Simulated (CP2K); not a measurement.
**CdS: 6 runs along one coordinate**

System: CdS (Fm-3m, 2 atoms in the cell).
Method: Kohn-Sham DFT of a periodic cell, PBEsol, GTH-PBE with UZH-TZVP basis, no spin polarisation (CP2K 2026.2).

The 6 runs differ only in the geometry, by an even scaling of the cell at fixed fractional positions. The structure derives from a Materials Project entry.

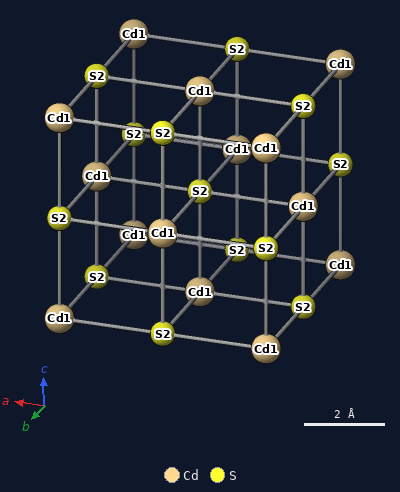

Figure 1. The structure of run 4 (ball-and-stick view of the cell 4 times as large as that of the calculation, set on its symmetry axes, seen at an oblique angle; atoms are numbered from 1 in the order of the input). An atom can appear more than once, as a periodic image.

## Input of run 4
```
&GLOBAL
  PROJECT cds_eos
  RUN_TYPE ENERGY_FORCE
  PRINT_LEVEL LOW
&END GLOBAL
&FORCE_EVAL
  METHOD QS
  STRESS_TENSOR ANALYTICAL
  &DFT
    BASIS_SET_FILE_NAME BASIS_MOLOPT_UZH
    POTENTIAL_FILE_NAME POTENTIAL_UZH
    WFN_RESTART_FILE_NAME previous-RESTART.kp
    &MGRID
      CUTOFF 450
      REL_CUTOFF 60
      NGRIDS 5
    &END MGRID
    &QS
      METHOD GPW
      EPS_DEFAULT 1.0E-10
    &END QS
    &KPOINTS
      SCHEME MONKHORST-PACK 8 8 8
      GAMMA_CENTERED T
      SYMMETRY T
      SYMMETRY_BACKEND SPGLIB
    &END KPOINTS
    &SCF
      SCF_GUESS RESTART
      EPS_SCF 1.0E-6
      MAX_SCF 100
      ADDED_MOS 10
      CHOLESKY OFF
      EPS_EIGVAL 1.0E-7
      &DIAGONALIZATION ON
        ALGORITHM STANDARD
      &END DIAGONALIZATION
      &MIXING ON
        METHOD BROYDEN_MIXING
        ALPHA 0.4
        BETA 1.5
        NBUFFER 8
      &END MIXING
      &SMEAR ON
        METHOD FERMI_DIRAC
        ELECTRONIC_TEMPERATURE 300.56
      &END SMEAR
    &END SCF
    &XC
      &XC_FUNCTIONAL
        &GGA_X_PBE_SOL
        &END GGA_X_PBE_SOL
        &GGA_C_PBE_SOL
        &END GGA_C_PBE_SOL
      &END XC_FUNCTIONAL
    &END XC
    &PRINT
      &KPOINTS ON
      &END KPOINTS
      &MULLIKEN ON
      &END MULLIKEN
      &MO ON
        ENERGIES T
        OCCUPATION_NUMBERS T
        &EACH
          QS_SCF 0
        &END EACH
        ADD_LAST NUMERIC
      &END MO
    &END PRINT
  &END DFT
  &SUBSYS
    &CELL
      A 3.9194616840 0.0000000000 0.0000000000
      B 1.9597308420 3.3943533875 0.0000000000
      C 1.9597308420 1.1314511291 3.2002270641
      PERIODIC XYZ
    &END CELL
    &COORD
      SCALED
      Cd  0.0000000000 0.0000000000 0.0000000000
      S   0.5000000000 0.5000000000 0.5000000000
    &END COORD
    &KIND Cd
      BASIS_SET TZVP-MOLOPT-PBE-GTH-q12
      POTENTIAL GTH-PBE-q12
    &END KIND
    &KIND S
      BASIS_SET TZVP-MOLOPT-PBE-GTH-q6
      POTENTIAL GTH-PBE-q6
    &END KIND
    &PRINT
      &ATOMIC_COORDINATES ON
      &END ATOMIC_COORDINATES
      &CELL ON
      &END CELL
    &END PRINT
  &END SUBSYS
  &PRINT
    &FORCES ON
    &END FORCES
    &STRESS_TENSOR ON
    &END STRESS_TENSOR
  &END PRINT
&END FORCE_EVAL
```

Command:
```bash
OMP_NUM_THREADS=1 cp2k.psmp -i cds_eos.inp -o cds_eos.out
```

Run 2 differs from it as follows:
```diff
-      A 3.9194616840 0.0000000000 0.0000000000
-      B 1.9597308420 3.3943533875 0.0000000000
-      C 1.9597308420 1.1314511291 3.2002270641
+      A 3.8410513246 0.0000000000 0.0000000000
+      B 1.9205256624 3.3264480244 0.0000000000
+      C 1.9205256624 1.1088160081 3.1362052738
```

## Results, with one run withheld

```csv
run,volume per atom (Å³),"free energy per atom, from the lowest run given (meV)",pressure (GPa),gap on the mesh (eV)
1,19.618,0.00,1.23,0.08
2,20.036,?,?,?
3,20.453,2.79,−2.16,0.09
4,21.288,21.30,−4.83,0.10
5,21.705,35.37,−5.94,0.10
6,22.123,52.16,−6.92,0.10
```

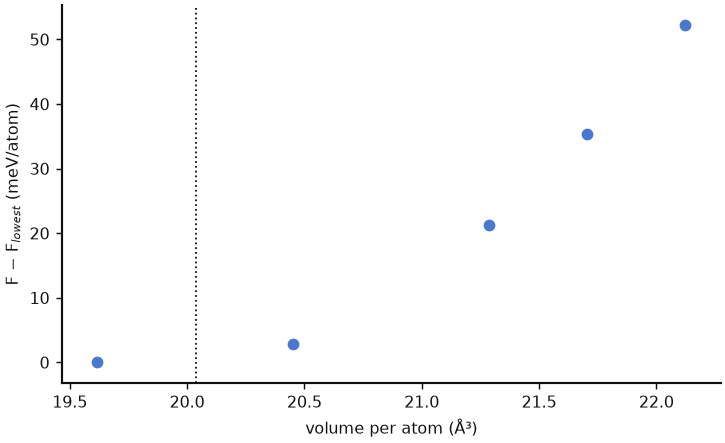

Figure 2. Free energy per atom of the runs given; the dotted line marks run 2.

Estimate the energy of run 2 from the others.

A cubic polynomial in V^(−2/3) (the Birch–Murnaghan form), fitted to the 5 runs given, misses them by at most 0.01 meV per atom. With x = V^(−2/3) − 0.13136 Å⁻², it reads F = 13.476 − 5986.1 x + 6.0704e+05 x² + 1.8668e+06 x³ (meV per atom). At run 2 it gives −0.82 meV per atom, and the run itself gives −0.82. The slope of the fit gives a pressure −dF/dV of −0.57 GPa there, and the run prints −0.57 GPa. The fit has its minimum at 19.898 Å³ per atom, where V d²F/dV² gives 84.2 GPa: the bulk modulus at this level, since symmetry fixes the shape and the positions.

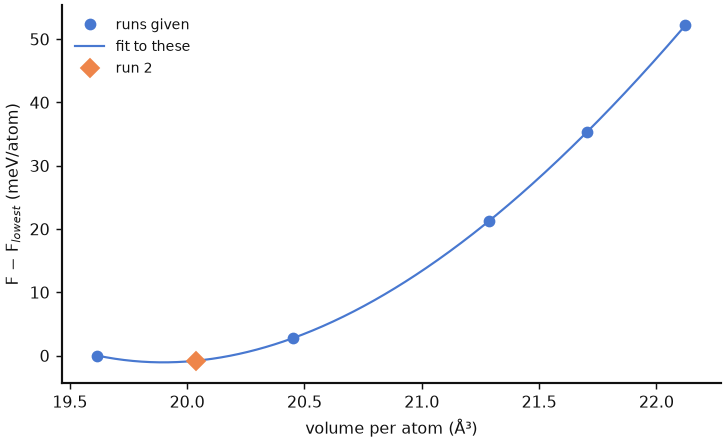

Figure 3. The fit and the withheld run.

## Some lines of the output (run 2)
```
[...]
 CELL_REF| Volume [angstrom^3]:                                        40.071475
                        Smear method:                                FERMI_DIRAC
  Step     Update method      Time    Convergence         Total energy    Change
  Fermi energy:                                                 0.20579060387281
  Total energy:                                               -56.21173258076208
  Total energy (extrapolated to T->0):                        -56.21172038708963
 MO| E(Fermi):            0.205791 a.u.          5.599847 eV
 MO| Band gap:            0.144988 a.u.          3.945336 eV
 MO| Band gap:            0.109523 a.u.          2.980277 eV
 MO| Band gap:            0.110426 a.u.          3.004851 eV
 MO| Band gap:            0.129288 a.u.          3.518109 eV
 MO| Band gap:            0.145366 a.u.          3.955619 eV
 MO| Band gap:            0.179491 a.u.          4.884192 eV
 MO| Band gap:            0.186309 a.u.          5.069719 eV
```

Cost: 6 timed runs behind this (PBEsol single point; inputs of 2 atoms) took 40 to 78 s of wall time each (median 46 s), on one thread of Intel Xeon Platinum 8488C (Sapphire Rapids). The hosts were shared, so the times are rough.
